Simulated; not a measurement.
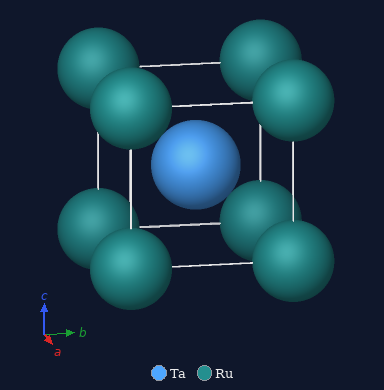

The figure gives a spheres-only picture of the atoms, viewed slightly off an axis. The frame is the conventional unit cell; atoms at its boundary are shown with their periodic copies.

TaRu, caesium chloride (CsCl, B2) type, space group Pm-3m (No. 221), a = 3.174 Å, b = 3.174 Å, c = 3.174 Å, α = 90.00°, β = 90.00°, γ = 90.00°. The model was built from a structure as deposited in the Crystallography Open Database. Earlier steps of the study may have refined or changed the cell and positions. A calculation with the program used it as input.

This one geometry was computed with an electronic-structure code (DFT, plane waves, PAW) at four levels of theory: PBE with spin-orbit coupling, r2SCAN, PBEsol and PBE.

Question: Which level gives the highest pressure at this volume, and what does that say about its equilibrium volume?

Answer: Highest: PBE with spin-orbit coupling (0.0 GPa) and PBE (0.0 GPa), which points to the largest equilibrium volume. Lowest, with the smallest volume: PBEsol (-8.2 GPa). Levels within 0.5 GPa of each other can't be told apart.

Question: How does the band gap change with the level of theory?

Answer: All levels give a metal.

Question: Collect the results in a table.

Answer:
| level | cutoff (eV) | k-mesh of the run's cell | gap (eV) | pressure (GPa) |
| --- | --- | --- | --- | --- |
| PBE with spin-orbit coupling | 420 | 14×14×14 | metal | 0.0 |
| r2SCAN | 500 | 14×14×14 | metal | -4.6 |
| PBEsol | 420 | 14×14×14 | metal | -8.2 |
| PBE | 420 | 14×14×14 | metal | 0.0 |

Gaps are taken on the k-mesh, the band path or extra points of each run.

Wall times with 2 atoms in the input: PBEsol single point, 27 s; PBE single point, 29 s; r2SCAN single point, 41 s; PBE single point with spin-orbit coupling, 43 s. They ran on one thread of Arm Neoverse V1 (where recorded). This isn't a like-for-like benchmark. Some hosts were shared, so the times are rough. The program was a development build.
